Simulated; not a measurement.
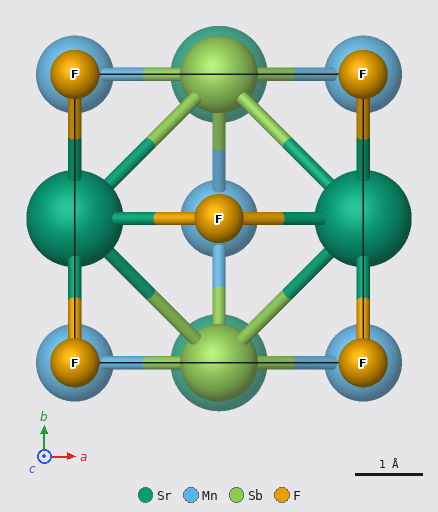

Starting structure of crystalline SrMnSbF (built on the database type). Style: ball-and-stick. Shown: the cell of the calculation, along the c axis.

Case: structure listed in a database for this formula (P4/nmm, No. 129).

Theory: DFT PBE, scalar-relativistic, plane waves, PAW.

Input
```yaml
crystal:
  lattice:
    - [4.3175296172, 0.0, 0.0]
    - [0.0, 4.3175296172, 0.0]
    - [0.0, 0.0, 9.6307336102]
  atoms:
    - { symbol: Sr, position: [0.0, 0.5, 0.8613458911] }
    - { symbol: Sr, position: [0.5, 0.0, 0.1386541089] }
    - { symbol: Mn, position: [0.5, 0.5, 0.5], spin: 4.21 }
    - { symbol: Mn, position: [0.0, 0.0, 0.5], spin: 4.21 }
    - { symbol: Sb, position: [0.0, 0.5, 0.32524727] }
    - { symbol: Sb, position: [0.5, 0.0, 0.67475273] }
    - { symbol: F, position: [0.5, 0.5, 0.0] }
    - { symbol: F, position: [0.0, 0.0, 0.0] }
basis:
  ecutwfc: 420
kpoints:
  mp_grid: { grid: [10, 10, 4] }
hamiltonian:
  xc: pbe
scf:
  occupations: { method: gaussian, width: 0.1 }
output:
  forces: true
  stress: true
  eigenvalues: true
  populations: true
  write_density: true
  write_potential: true
  elf: true
  volumetric_format: npy
magnetization:
  spin_polarized: true
relax:
  adjacent_minimum: "off"
  f_tol: 0.01
  max_steps: 80
  cell: { stress_tol: 0.05 }
```

Launched with:
```bash
dft run input.yaml --threads 1 --pin off --max-ram 2560MiB --backend cpu --events-out ev --progress --plain --runs-dir out
```

> What does the optimiser find from here?

The largest moves relative to the cell, 0.012 Å, are those of Sb5 and Sb6. Sb6 goes along −c. By element the largest moves are Sb 0.012 Å, Sr 0.007 Å. F and Mn stay in place. Cell: a = b 4.318 → 4.281 Å (−0.9 %), c 9.631 → 9.670 Å (+0.4 %). Volume −1.3 %. Among the contacts that change: Mn3–Sb5 2.737 → 2.719 Å, Sr1–Sb6 3.543 → 3.527 Å, Sr1–F7 2.538 → 2.529 Å. The space group stays P4/nmm (No. 129). Over 5 accepted moves (6 points after the start) the energy falls by 0.9 meV per atom. Largest force component: 0.073 eV/Å at the start, 0.00059 eV/Å at the end. The pressure goes from −0.60 to −0.02 GPa. The SCF was repeated once at an unchanged geometry on a basis and grid sized afresh for the cell, which shifted the energy by 0.3 meV per atom at most. The run may lie on a higher electronic state than the lowest, so the end point isn't shown to be the ground-state structure. The run took 18 min on 1 thread of Arm Neoverse V2, on a shared host, peak memory 1.1 GiB.

The end point in the same view:

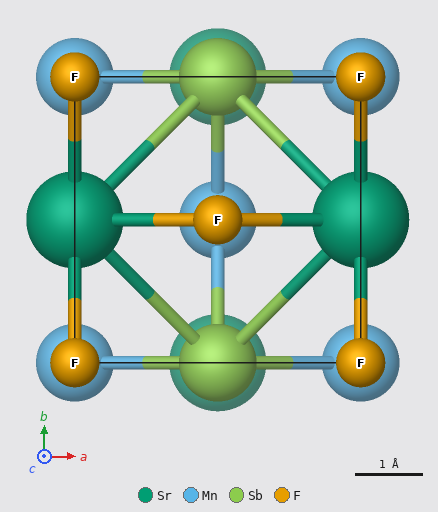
